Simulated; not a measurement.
Li₂Si₂O₅

```xyz
36
Lattice="-5.8270 0.0000 0.0000 0.0000 14.6717 0.0000 0.0000 0.0000 -4.7903" Properties=species:S:1:pos:R:3 pbc="T T T"
Li   -3.7997    6.4928   -2.3721
Li   -0.8862   13.8287   -2.3721
Li   -4.9408    0.8430   -2.3721
Li   -2.0273    8.1789   -2.3721
Li   -4.9408   13.8287   -4.7673
Li   -2.0273    6.4928   -4.7673
Li   -3.7997    8.1789   -4.7673
Li   -0.8862    0.8430   -4.7673
Si   -3.8221   12.5041   -2.3586
Si   -0.9086    5.1683   -2.3586
Si   -4.9184    9.5035   -2.3586
Si   -2.0049    2.1676   -2.3586
Si   -4.9184    5.1683   -4.7538
Si   -2.0049   12.5041   -4.7538
Si   -3.8221    2.1676   -4.7538
Si   -0.9086    9.5035   -4.7538
O    -4.8469   13.6299   -1.9055
O    -1.9333    6.2940   -1.9055
O    -3.8937    8.3777   -1.9055
O    -0.9802    1.0418   -1.9055
O    -3.8937    6.2940   -4.3006
O    -0.9802   13.6299   -4.3006
O    -4.8469    1.0418   -4.3006
O    -1.9333    8.3777   -4.3006
O    -5.2746    5.3236   -1.5763
O    -2.3611   12.6595   -1.5763
O    -3.4659    2.0122   -1.5763
O    -0.5524    9.3481   -1.5763
O    -3.4659   12.6595   -3.9715
O    -0.5524    5.3236   -3.9715
O    -5.2746    9.3481   -3.9715
O    -2.3611    2.0122   -3.9715
O    -4.3703   11.0038   -2.0756
O    -1.4568    3.6679   -2.0756
O    -4.3703    3.6679   -4.4708
O    -1.4568   11.0038   -4.4708
```

Space group Ccc2.

Theory: DFT PBEsol, scalar-relativistic, plane waves, PAW.

The density is the valence pseudo-density of a PAW calculation; it isn't the true density close to the nuclei.

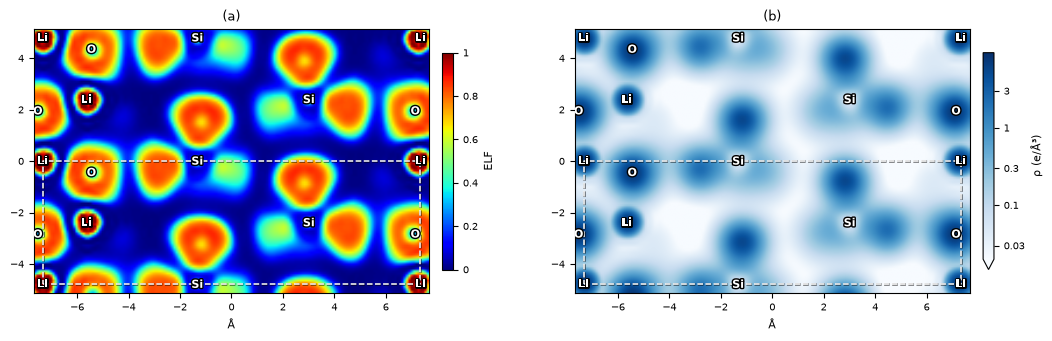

Figure 1. (a) ELF; (b) valence charge density (pseudo) on the (100) plane of the conventional cell.

**Read the bonding off the picture.**

The section cuts through Li, Si and O sites.
Atoms just off the plane (O, 0.3 Å away) can leave unmarked features too.
Li–O (1.94 Å): the density is about 0.39 e/Å³ at the midpoint; the ELF peaks at about 0.85 in the valence shell of O, 0.7 Å from its nucleus, and falls to about 0 next to Li; an ionic contact with no shared pair.
Between the atoms the lowest density in this plane is 0.007 e/Å³.
The ELF also peaks beside O, away from the bonds: lone-pair regions.
The features right at Li lie inside the PAW spheres, where the map follows smoothed inner orbitals and isn't to be read closely.

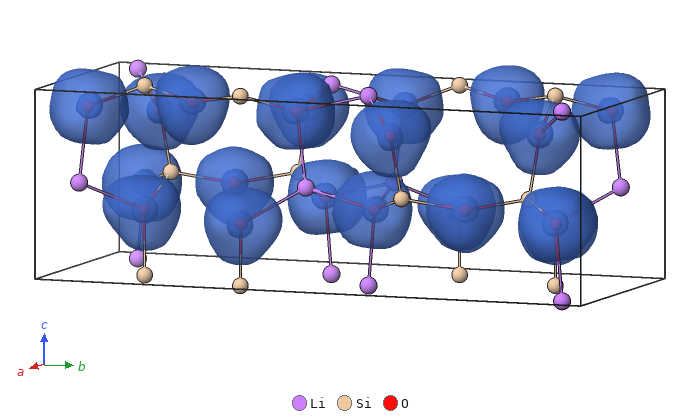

Figure 2. Isosurface of the ELF at 0.65 (blue), seen slightly off an axis. Core shells and regions of very low density are left out. Sticks mark near contacts.

**Identify the bonds, lone pairs and shells in this picture.**

At this value the surface marks out 20 regions on O in which the atom's valence shell and bonds are merged, counted in one cell of 36 atoms. Regions shared between cells count once. Along the contacts the grid gives the following. Si–O (1.59 Å): the ELF peaks at about 0.85 between the atoms, as expected for a polar covalent bond. Li–O (1.93 Å): the ELF peaks at about 0.85 in the valence shell of O, 0.7 Å from its nucleus, and falls to about 0.05 next to Li: a closed-shell, largely ionic contact.

**Does the calculation give a band gap?**

It is gapped, with a Kohn–Sham gap of 5.2 eV on the k-point mesh (the band edges may lie off the mesh, which would make the gap smaller).

Timing: a run of the PBEsol cell relaxation behind this (18 atoms in its input) took 75 s of wall time on 8 threads of Arm Neoverse V1. Command: `dft run input.yaml --threads 8 --pin off --max-ram 22528MiB --backend cpu --events-out ev --progress --plain --runs-dir out`. The host was shared, so the time is rough. The program was a development build.
